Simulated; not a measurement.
Ta₂O₅

```
Ta O
1.0
     3.66565    0.00000    0.00000
     0.00000    3.85735    0.00000
     0.00000    0.00000    6.45619
Ta O
2 5
Direct
  0.46542 0.00000 0.51242
  0.00000 0.00000 0.00000
  0.50000 0.50000 0.50000
  0.00000 0.00000 0.67967
  0.00000 0.50000 0.00000
  0.50000 0.00000 0.00000
  0.00000 0.00000 0.32033
```

Space group Pm; a structure from a database of computed crystals, not necessarily the ambient phase; changed on purpose from its base cell (atom 1 (Ta) moved +0.150 A towards its neighbour atom 4 (O) at 2.169 A); not relaxed (largest force 1.7 eV/Å).

Computed with an electronic-structure code, DFT r2SCAN, scalar-relativistic, plane waves, PAW.

In a PAW calculation such maps are meaningful between the atoms, not at the nuclei.

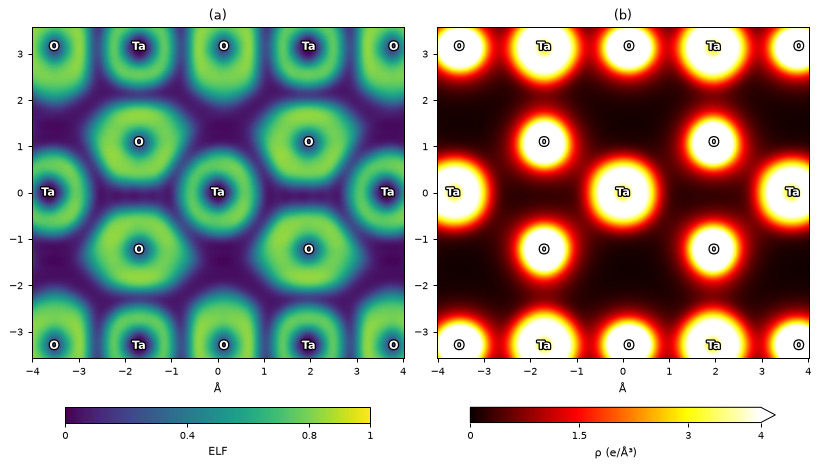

Figure 1. (a) ELF; (b) valence electron density on the (010) plane of the conventional cell.

### What do the fields say about this system?

The plane passes through Ta and O nuclei.
Ta–O (1.83 Å): ρ at the midpoint is about 1.3 e/Å³; the ELF peaks at about 0.85 in the valence shell of O, 0.5 Å from its nucleus, and drops to about 0.25 between the two atoms (no localised pair shows between them).
Ta–O (2.02 Å): ρ is about 0.85 e/Å³ halfway; the ELF peaks at about 0.80 in the valence shell of O, 0.6 Å from its nucleus, and drops to about 0.25 between the two atoms: no localised pair shows between them.
Ta–O (2.07 Å): ρ is about 0.72 e/Å³ halfway; the ELF peaks at about 0.85 in the valence shell of O, 0.6 Å from its nucleus, and drops to about 0.20 between the two atoms; no shared electron pair shows on this line.
Ta–O (2.11 Å): ρ at the midpoint is about 0.68 e/Å³; the ELF peaks at about 0.80 in the valence shell of O, 0.6 Å from its nucleus, and drops to about 0.20 between the two atoms; no shared electron pair shows on this line.
Between the atoms the lowest density in this plane is 0.05 e/Å³.
The features right at Ta lie inside the PAW spheres, where the map follows smoothed inner orbitals and isn't to be read closely.

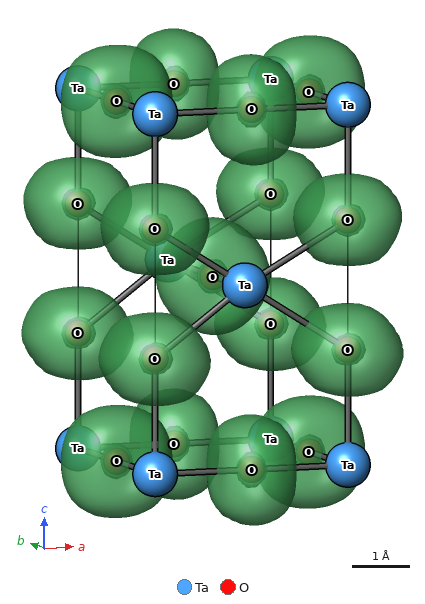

Figure 2. Isosurface of the ELF at 0.6 (green), seen slightly off an axis. Core shells and regions of very low density are left out. Sticks mark near contacts.

### What do the ELF domains correspond to?

At this value the surface marks out five regions wrapped around O (the valence shell of each), counted in one cell of 7 atoms. Regions shared between cells count once. Along the contacts the grid gives the following. Ta–O (1.93 Å): the ELF peaks at about 0.85 in the valence shell of O, 0.6 Å from its nucleus, and drops to about 0.20 between the two atoms (no shared electron pair shows on this line).

### Does the calculation give a band gap?

It is gapped, with a Kohn–Sham gap of 0.89 eV at the computed k-points (the band edges may lie off the mesh, which would make the gap smaller).

Cost: the r2SCAN single point behind this (7 atoms in its input) took 29 s of wall time on 2 threads of Intel Xeon Platinum 8488C (Sapphire Rapids), with a peak memory of 0.7 GiB. Command: `dft run input.yaml --threads 2 --pin off --max-ram 5120MiB --backend cpu --events-out ev --progress --plain --runs-dir out`. The host was shared, and the program was a development build.
